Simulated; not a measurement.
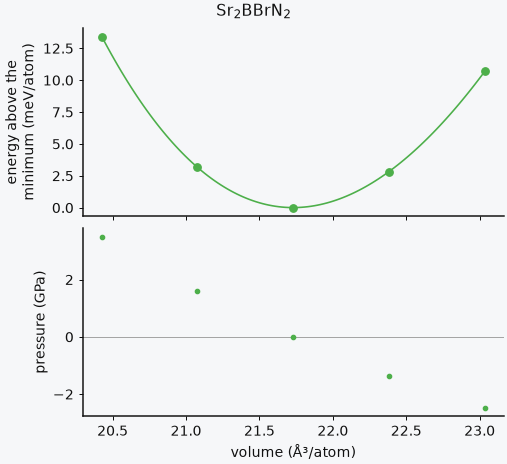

Calculation: third-order Birch-Murnaghan fit to density functional energies at scaled volumes of the given relaxed cell, shape and atoms relaxed at each volume (as far as symmetry leaves them free); energies count from the fitted minimum; plane waves with PAW datasets, Γ-centred k mesh. Level: r2SCAN, no spin polarisation.

- wave cutoff: 500 eV
- k mesh: 6×6×6
- occupations: Gaussian
- smearing width: 0.02 eV

Cell as given: a = 9.177 Å, b = 9.177 Å, c = 9.177 Å, α = 25.95°, β = 25.95°, γ = 25.95°; 6 atoms.

Caption: Energy above the minimum and pressure against volume for Sr₂BBrN₂, space group R-3m (No. 166).

A third-order Birch–Murnaghan fit gives V0 = 21.73 Å³/atom, B0 = 48.8 GPa and B′ = 4.7. The energy above the minimum is 13.4 meV/atom at volume 20.426 Å³/atom and 10.7 meV/atom at 23.033 Å³/atom; the lowest computed point is at volume 21.730 Å³/atom (0.0 meV/atom). The pressure falls from 3.50 GPa at volume 20.426 Å³/atom to −2.48 GPa at 23.033 Å³/atom, and changes sign near 21.73 Å³/atom.

Wall-clock times with 6 atoms in the input, where recorded: r2SCAN fixed-volume relaxation (4 runs), 2.9 to 3.1 min each; r2SCAN cell relaxation, 3.6 min. They ran on one thread of AMD EPYC (Zen 3). Each time covers all that its run computed. The hosts were shared with other jobs. The program was a development build.
